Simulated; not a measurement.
NaSnN, space group P6_3mc (No. 186), a = 3.367 Å, b = 3.367 Å, c = 11.015 Å, α = 90.00°, β = 90.00°, γ = 120.00°

| site | Wyckoff | x | y | z |
| --- | --- | --- | --- | --- |
| Na | 2b | 0.3333 | 0.6667 | 0.2443 |
| Sn | 2a | 0.0000 | 0.0000 | 0.0009 |
| N | 2b | 0.6667 | 0.3333 | 0.0994 |

Origin: a calculation's input that goes back to an entry of the Crystallography Open Database (an earlier step may have relaxed or displaced it).

Question: Describe the coordination of Sn.

Answer: SnN3: a slightly distorted trigonal pyramid (coordination number 3, S = 0.46; next best trigonal plane, S = 7.2). Bonds: 3 × Sn–N 2.23 Å. The next neighbour, not counted, lies at 3.31 Å.

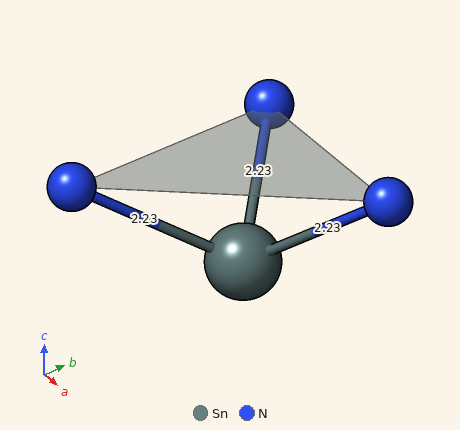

The polyhedron about Sn. The shape measure S (0 to 100) is the computed least-squares distance from an ideal polyhedron; S = 0 means ideal.

Run time: the PBE single point behind this (6 atoms in its input) needed 1.8 min of wall time on one thread of Arm Neoverse V2. The host was shared, and the program was a development build.
